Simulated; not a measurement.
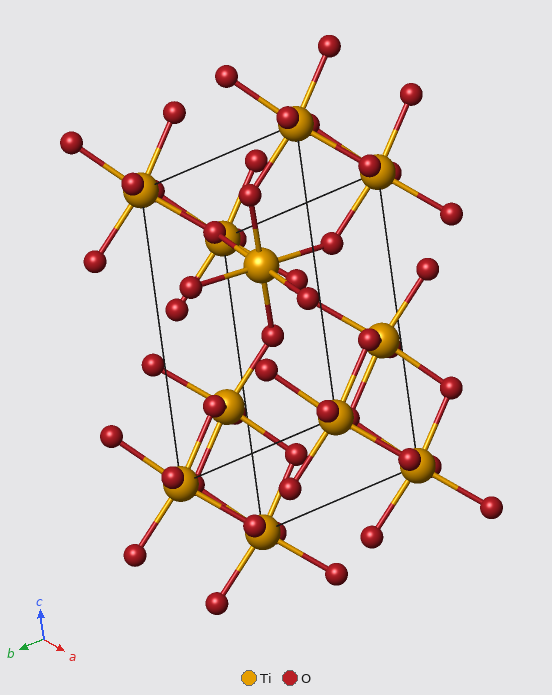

The figure gives a ball-and-stick picture of the atoms, viewed from a general direction. One unit cell is framed, with atoms on its boundary repeated. Some atoms of the next cells are drawn as well.

TiO$_{2}$, a = 3.00 Å, b = 4.67 Å, c = 7.33 Å, α = 91.51°, β = 101.52°, γ = 90.01°.

Level of theory and settings: DFT r2SCAN+U, scalar-relativistic, plane waves, PAW, plane waves up to 500 eV, k-points about 0.27 Å⁻¹ apart, Gaussian smearing of 0.02 eV, U_eff = 4.00 eV on Ti d, no spin polarisation.

**How large a gap does the method give, if there is one?**

An insulator at this level, with a gap of 3.14 eV.

**Would the cell expand or shrink if it could?**

The computed pressure is -0.6 GPa (stretched: it would shrink). The stress isn't hydrostatic: its largest component is 1.7 GPa in size.

It goes back to a structure listed in the Materials Project. The cell was then strained or its atoms displaced on purpose. The program was used for an electronic-structure calculation on it.

Cost: the run behind this (9 atoms in its input, 2 SCF iterations) took 1.8 min on 2 threads of virtual AMD Turin (Zen 5), with a peak memory of 2 GiB. The host was shared, so the time is rough. The program was a development build.
